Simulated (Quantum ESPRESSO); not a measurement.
# HfN: single-point calculation (part 1 of 2)

System: HfN (Fm-3m, 2 atoms in the cell).
Method: Kohn-Sham DFT of a periodic cell, PBE, DFT+U, SSSP 1.3 efficiency PBE, no spin polarisation (Quantum ESPRESSO 7.5).

The structure derives from an entry of the Crystallography Open Database.

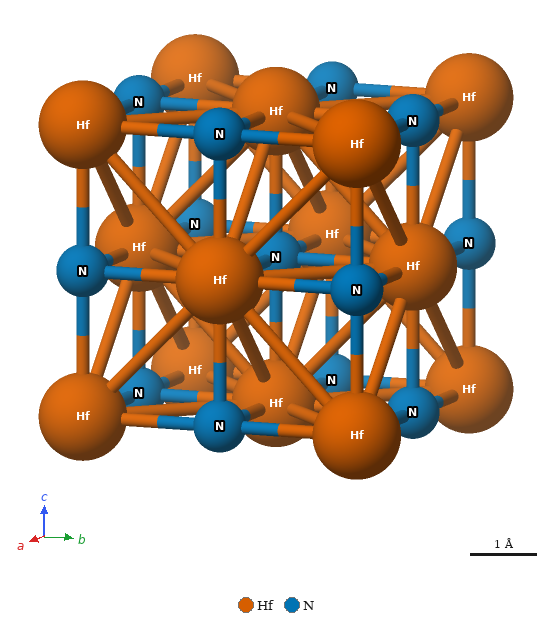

*The structure as given in the input (ball-and-stick view of the cell 4 times as large as that of the calculation, set on its symmetry axes, seen slightly off an axis). An atom can appear more than once, as a periodic image.*

**Summary**

```tsv
quantity	value
outcome	converged
space group (tolerance 0.01 Å)	Fm-3m (225)
electrons treated	17
free energy	−1805.7952 eV
Fermi energy	18.742 eV
gap on the k-point mesh	none (metallic)
pressure	−0.14 GPa
largest force (length of the vector)	under 0.001 eV/Å
hardware	1 thread of Arm Neoverse V1, 24 GiB of memory available, shared host
wall time	23 s
peak memory	0.1 GiB
```

**Remarks**

Spin–orbit coupling is left out, which matters for Hf. The cell holds an odd number of electrons but the run has no spin polarisation.

**Input file**
```
&CONTROL
  calculation = 'scf'
  prefix = 'pwscf'
  outdir = './tmp'
  pseudo_dir = './pseudo'
  tprnfor = .true.
  tstress = .true.
  disk_io = 'nowf'
/
&SYSTEM
  ibrav = 0
  A = 3.1904658
  nat = 2
  ntyp = 2
  ecutwfc = 60
  ecutrho = 480
  nbnd = 18
  occupations = 'smearing'
  smearing = 'fd'
  degauss = 0.00367493
/
&ELECTRONS
  conv_thr = 4d-10
  electron_maxstep = 120
  mixing_beta = 0.3
/
ATOMIC_SPECIES
Hf   178.4900 Hf-sp.oncvpsp.upf
N     14.0070 N.pbe-n-radius_5.UPF
CELL_PARAMETERS alat
   0.0000000000    0.7071067805    0.7071067805
   0.7071067805    0.0000000000    0.7071067805
   0.7071067805    0.7071067805    0.0000000000
ATOMIC_POSITIONS alat
Hf     0.0000000000    0.0000000000    0.0000000000
N      0.7071067805    0.7071067805    0.7071067805
K_POINTS automatic
10 10 10 0 0 0
HUBBARD {atomic}
U Hf-5d 6.0
```

Run as:
```bash
OMP_NUM_THREADS=1 pw.x -in pw.in > pw.out
```

**Output**
```
This program is part of the open-source Quantum ESPRESSO suite
     for quantum simulation of materials; please cite
         "P. Giannozzi et al., J. Phys.:Condens. Matter 21 395502 (2009);
         "P. Giannozzi et al., J. Phys.:Condens. Matter 29 465901 (2017);
         "P. Giannozzi et al., J. Chem. Phys. 152 154105 (2020);
          URL
     in publications or presentations arising from this work. More details at

     Message from routine setup:
     using ibrav=0 with symmetry is DISCOURAGED, use correct ibrav instead

     G-vector sticks info
     --------------------
     sticks:   dense  smooth     PW     G-vecs:    dense   smooth      PW
     Sum        1201     595    199                27389     9721    1759

     Using Slab Decomposition

     bravais-lattice index     =            0
     lattice parameter (alat)  =       6.0291  a.u.
     unit-cell volume          =     154.9687 (a.u.)^3
     number of atoms/cell      =            2
     number of atomic types    =            2
     number of electrons       =        17.00
     number of Kohn-Sham states=           18
     kinetic-energy cutoff     =      60.0000  Ry
     charge density cutoff     =     480.0000  Ry
     scf convergence threshold =      4.0E-10
     mixing beta               =       0.3000
     number of iterations used =            8  plain     mixing
     Exchange-correlation= PBE
                           (   1   4   3   4   0   0   0)
     Hubbard projectors: atomic
     Hubbard parameters of DFT+U (Dudarev formulation) in eV:
     U(Hf-5d) =  6.0000

     Internal variables: lda_plus_u =T, lda_plus_u_kind = 0

     Internal variables: orbital_resolved =F, hub_pot_fix =F, apply_U = F

     celldm(1)=   6.029107  celldm(2)=   0.000000  celldm(3)=   0.000000
     celldm(4)=   0.000000  celldm(5)=   0.000000  celldm(6)=   0.000000

     crystal axes: (cart. coord. in units of alat)
               a(1) = (   0.000000   0.707107   0.707107 )
               a(2) = (   0.707107   0.000000   0.707107 )
               a(3) = (   0.707107   0.707107   0.000000 )

     reciprocal axes: (cart. coord. in units 2 pi/alat)
               b(1) = ( -0.707107  0.707107  0.707107 )
               b(2) = (  0.707107 -0.707107  0.707107 )
               b(3) = (  0.707107  0.707107 -0.707107 )

     PseudoPot. # 1 for Hf read from file:
     Hf-sp.oncvpsp.upf
     Pseudo is Norm-conserving + core correction, Zval = 12.0
     Generated using ONCVPSP code by D. R. Hamann
     Using radial grid of 1656 points,  8 beta functions with:
                l(1) =   0
                l(2) =   0
                l(3) =   1
                l(4) =   1
                l(5) =   2
                l(6) =   2
                l(7) =   3
                l(8) =   3

     PseudoPot. # 2 for N  read from file:
     N.pbe-n-radius_5.UPF
     Pseudo is Ultrasoft + core correction, Zval =  5.0
     Generated using "atomic" code by A. Dal Corso  v.5.1
     Using radial grid of 1085 points,  4 beta functions with:
                l(1) =   0
                l(2) =   0
                l(3) =   1
                l(4) =   1
     Q(r) pseudized with 0 coefficients

     atomic species   valence    mass     pseudopotential
     Hf               12.00   178.49000     Hf( 1.00)
     N                 5.00    14.00700     N ( 1.00)

     48 Sym. Ops., with inversion, found

   Cartesian axes

     site n.     atom                  positions (alat units)
         1        Hf     tau(   1) = (   0.0000000   0.0000000   0.0000000  )
         2        N      tau(   2) = (   0.7071068   0.7071068   0.7071068  )

     number of k points=    47  Fermi-Dirac smearing, width (Ry)=  0.0037
                       cart. coord. in units 2pi/alat
        k(    1) = (   0.0000000   0.0000000   0.0000000), wk =   0.0020000
        k(    2) = (   0.0707107   0.0707107  -0.0707107), wk =   0.0160000
        k(    3) = (   0.1414214   0.1414214  -0.1414214), wk =   0.0160000
        k(    4) = (   0.2121320   0.2121320  -0.2121320), wk =   0.0160000
        k(    5) = (   0.2828427   0.2828427  -0.2828427), wk =   0.0160000
        k(    6) = (  -0.3535534  -0.3535534   0.3535534), wk =   0.0080000
        k(    7) = (   0.1414214  -0.0000000   0.0000000), wk =   0.0120000
        k(    8) = (   0.2121320   0.0707107  -0.0707107), wk =   0.0480000
        k(    9) = (   0.2828427   0.1414214  -0.1414214), wk =   0.0480000
        k(   10) = (   0.3535534   0.2121320  -0.2121320), wk =   0.0480000
        k(   11) = (  -0.2828427  -0.4242641   0.4242641), wk =   0.0480000
        k(   12) = (  -0.2121320  -0.3535534   0.3535534), wk =   0.0480000
        k(   13) = (  -0.1414214  -0.2828427   0.2828427), wk =   0.0480000
        k(   14) = (  -0.0707107  -0.2121320   0.2121320), wk =   0.0480000
        k(   15) = (   0.0000000  -0.1414214   0.1414214), wk =   0.0240000
        k(   16) = (   0.2828427  -0.0000000   0.0000000), wk =   0.0120000
        k(   17) = (   0.3535534   0.0707107  -0.0707107), wk =   0.0480000
        k(   18) = (   0.4242641   0.1414214  -0.1414214), wk =   0.0480000
        k(   19) = (  -0.2121320  -0.4949747   0.4949747), wk =   0.0480000
        k(   20) = (  -0.1414214  -0.4242641   0.4242641), wk =   0.0480000
        k(   21) = (  -0.0707107  -0.3535534   0.3535534), wk =   0.0480000
        k(   22) = (   0.0000000  -0.2828427   0.2828427), wk =   0.0240000
        k(   23) = (   0.4242641   0.0000000  -0.0000000), wk =   0.0120000
        k(   24) = (   0.4949747   0.0707107  -0.0707107), wk =   0.0480000
        k(   25) = (  -0.1414214  -0.5656854   0.5656854), wk =   0.0480000
        k(   26) = (  -0.0707107  -0.4949747   0.4949747), wk =   0.0480000
        k(   27) = (  -0.0000000  -0.4242641   0.4242641), wk =   0.0240000
        k(   28) = (   0.5656854  -0.0000000   0.0000000), wk =   0.0120000
        k(   29) = (  -0.0707107  -0.6363961   0.6363961), wk =   0.0480000
        k(   30) = (   0.0000000  -0.5656854   0.5656854), wk =   0.0240000
        k(   31) = (  -0.7071068   0.0000000   0.0000000), wk =   0.0060000
        k(   32) = (   0.2828427   0.1414214   0.0000000), wk =   0.0480000
        k(   33) = (   0.3535534   0.2121320  -0.0707107), wk =   0.0960000
        k(   34) = (  -0.2828427  -0.4242641   0.5656854), wk =   0.0960000
        k(   35) = (  -0.2121320  -0.3535534   0.4949747), wk =   0.0480000
        k(   36) = (   0.4242641   0.1414214  -0.0000000), wk =   0.0480000
        k(   37) = (  -0.2121320  -0.4949747   0.6363961), wk =   0.0960000
        k(   38) = (  -0.1414214  -0.4242641   0.5656854), wk =   0.0960000
        k(   39) = (  -0.0707107  -0.3535534   0.4949747), wk =   0.0960000
        k(   40) = (   0.0000000  -0.2828427   0.4242641), wk =   0.0480000
        k(   41) = (  -0.1414214  -0.5656854   0.7071068), wk =   0.0480000
        k(   42) = (  -0.0707107  -0.4949747   0.6363961), wk =   0.0960000
        k(   43) = (   0.0000000  -0.4242641   0.5656854), wk =   0.0480000
        k(   44) = (  -0.7071068   0.1414214   0.0000000), wk =   0.0240000
        k(   45) = (  -0.1414214  -0.4242641   0.7071068), wk =   0.0480000
        k(   46) = (  -0.0707107  -0.3535534   0.6363961), wk =   0.0480000
        k(   47) = (  -0.7071068   0.2828427   0.0000000), wk =   0.0240000

     Dense  grid:    27389 G-vectors     FFT dimensions: (  45,  45,  45)

     Smooth grid:     9721 G-vectors     FFT dimensions: (  30,  30,  30)

     Initial potential from superposition of free atoms

     starting charge      16.9981, renormalised to      17.0000

     STARTING HUBBARD OCCUPATIONS:

     =================== HUBBARD OCCUPATIONS ===================
     ------------------------ ATOM    1 ------------------------
     Tr[ns(  1)] =   2.00000
     eigenvalues:
       0.200  0.200  0.200  0.200  0.200
     eigenvectors (columns):
       1.000  0.000  0.000  0.000  0.000
       0.000  1.000  0.000  0.000  0.000
       0.000  0.000  1.000  0.000  0.000
       0.000  0.000  0.000  1.000  0.000
       0.000  0.000  0.000  0.000  1.000
     occupation matrix ns (before diag.):
       0.200  0.000  0.000  0.000  0.000
       0.000  0.200  0.000  0.000  0.000
       0.000  0.000  0.200  0.000  0.000
       0.000  0.000  0.000  0.200  0.000
       0.000  0.000  0.000  0.000  0.200

     Number of occupied Hubbard levels =    2.0000

     Atomic wfc used for Hubbard projectors are NOT orthogonalized

     Starting wfcs are   14 randomized atomic wfcs +    4 random wfcs

     Self-consistent Calculation

     iteration #  1     ecut=    60.00 Ry     beta= 0.30
     Davidson diagonalization with overlap
     ethr =  1.00E-02,  avg # of iterations =  5.6

     =================== HUBBARD OCCUPATIONS ===================
     ------------------------ ATOM    1 ------------------------
     Tr[ns(  1)] =   4.28368
     eigenvalues:
       0.410  0.410  0.410  0.456  0.456
     eigenvectors (columns):
      -0.000 -0.000 -0.000  0.119 -0.993
      -0.262  0.290 -0.920 -0.000  0.000
      -0.634  0.668  0.391 -0.000  0.000
       0.000  0.000  0.000 -0.993 -0.119
       0.728  0.685  0.009  0.000 -0.000
     occupation matrix ns (before diag.):
       0.456 -0.000 -0.000  0.000  0.000
      -0.000  0.410 -0.000  0.000  0.000
      -0.000 -0.000  0.410  0.000  0.000
       0.000  0.000  0.000  0.456 -0.000
       0.000  0.000  0.000 -0.000  0.410

     Number of occupied Hubbard levels =    4.2837

     total energy              =    -132.46229620 Ry
     estimated scf accuracy    <       0.85052790 Ry

     iteration #  2     ecut=    60.00 Ry     beta= 0.30
     Davidson diagonalization with overlap
     ethr =  5.00E-03,  avg # of iterations =  1.3

     total energy              =    -132.70487519 Ry
     estimated scf accuracy    <       0.05904807 Ry

     iteration #  3     ecut=    60.00 Ry     beta= 0.30
     Davidson diagonalization with overlap
     ethr =  3.47E-04,  avg # of iterations =  1.9

     total energy              =    -132.72124950 Ry
     estimated scf accuracy    <       0.02299733 Ry

     iteration #  4     ecut=    60.00 Ry     beta= 0.30
     Davidson diagonalization with overlap
     ethr =  1.35E-04,  avg # of iterations =  2.2

     total energy              =    -132.72363280 Ry
     estimated scf accuracy    <       0.00135514 Ry

     iteration #  5     ecut=    60.00 Ry     beta= 0.30
     Davidson diagonalization with overlap
     ethr =  7.97E-06,  avg # of iterations =  4.0

     total energy              =    -132.72328467 Ry
     estimated scf accuracy    <       0.00073561 Ry

     iteration #  6     ecut=    60.00 Ry     beta= 0.30
     Davidson diagonalization with overlap
     ethr =  4.33E-06,  avg # of iterations =  2.1

     total energy              =    -132.72347719 Ry
     estimated scf accuracy    <       0.00035546 Ry

     iteration #  7     ecut=    60.00 Ry     beta= 0.30
     Davidson diagonalization with overlap
     ethr =  2.09E-06,  avg # of iterations =  1.2

     total energy              =    -132.72348856 Ry
     estimated scf accuracy    <       0.00003309 Ry

     iteration #  8     ecut=    60.00 Ry     beta= 0.30
     Davidson diagonalization with overlap
     ethr =  1.95E-07,  avg # of iterations =  2.0

     total energy              =    -132.72349616 Ry
     estimated scf accuracy    <       0.00000199 Ry

     iteration #  9     ecut=    60.00 Ry     beta= 0.30
     Davidson diagonalization with overlap
     ethr =  1.17E-08,  avg # of iterations =  1.5

     total energy              =    -132.72349611 Ry
     estimated scf accuracy    <       0.00000063 Ry

     iteration # 10     ecut=    60.00 Ry     beta= 0.30
     Davidson diagonalization with overlap
     ethr =  3.70E-09,  avg # of iterations =  1.1

     total energy              =    -132.72349615 Ry
     estimated scf accuracy    <       0.00000004 Ry

     iteration # 11     ecut=    60.00 Ry     beta= 0.30
     Davidson diagonalization with overlap
     ethr =  2.64E-10,  avg # of iterations =  2.0

     total energy              =    -132.72349617 Ry
     estimated scf accuracy    <          6.9E-09 Ry

     iteration # 12     ecut=    60.00 Ry     beta= 0.30
     Davidson diagonalization with overlap
     ethr =  4.06E-11,  avg # of iterations =  1.0

     total energy              =    -132.72349617 Ry
     estimated scf accuracy    <          6.8E-10 Ry

     iteration # 13     ecut=    60.00 Ry     beta= 0.30
     Davidson diagonalization with overlap
     ethr =  3.97E-12,  avg # of iterations =  2.0

     End of self-consistent calculation
```
